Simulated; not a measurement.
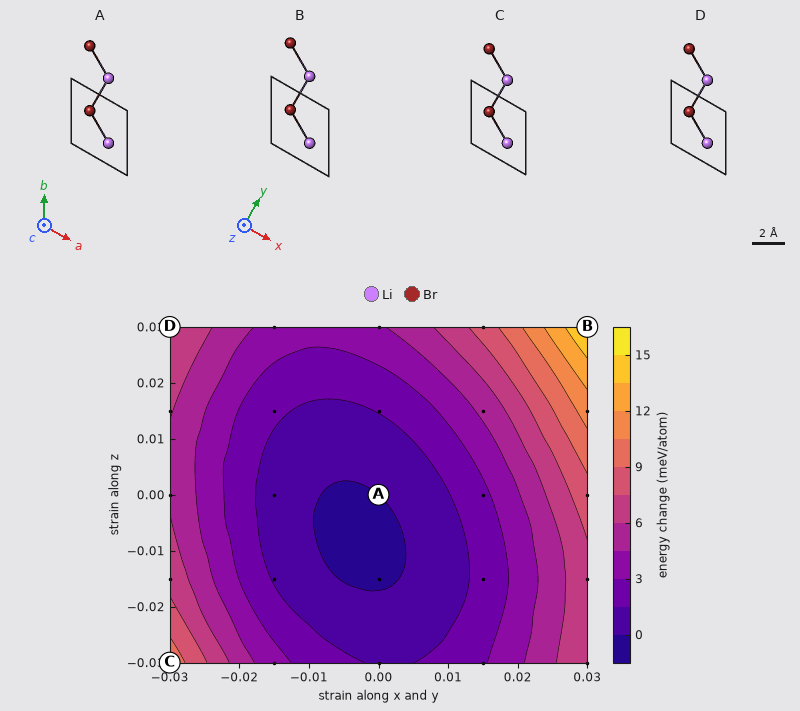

A scan of solid LiBr (P6_3mc): the cell is strained equally along x and y and separately along z, with the atoms kept at their fractional coordinates. x, y and z are the Cartesian axes of the input. The map is interpolated between the computed points (dots). The lettered frames are marked on it. Style: ball-and-stick. Shown: the cell of the calculation, repeated 1 × 2 × 1 with one cell outlined, along the c axis.

The calculation used an electronic-structure code, DFT PBEsol, scalar-relativistic, plane waves, PAW. (plane-wave cutoff 420 eV; k-point mesh 6 × 6 × 4; occupations gaussian; smearing width 0.05 eV; no spin polarisation). Energies (free energies at the smearing named) are counted from the cell as listed in its source, which wasn't relaxed.

**What does the map show?**

In pairs of (strain along x and y; strain along z): the lowest computed point lies at (0.000, −0.015) (−0.1 meV/atom), the highest at (0.030, 0.030) (15.0 meV/atom). The valley is tilted: raising the in-plane strain is made harder by raising the strain along z. Over the ranges scanned the energy rises more along the first axis, the in-plane strain. The pressure runs from −1.7 GPa at (0.030, 0.030) to 1.9 GPa at (−0.030, −0.030). The frames lie at A (0.000, 0.000): 0.0 meV/atom, B (0.030, 0.030): 15.0 meV/atom, C (−0.030, −0.030): 10.0 meV/atom, D (−0.030, 0.030): 7.7 meV/atom.

Run times: 25 of the runs behind this (PBEsol single point; inputs of 4 atoms) took 2.6 to 3.4 s of wall time each (median 2.9 s), on one thread (processor not recorded). The program was a development build.
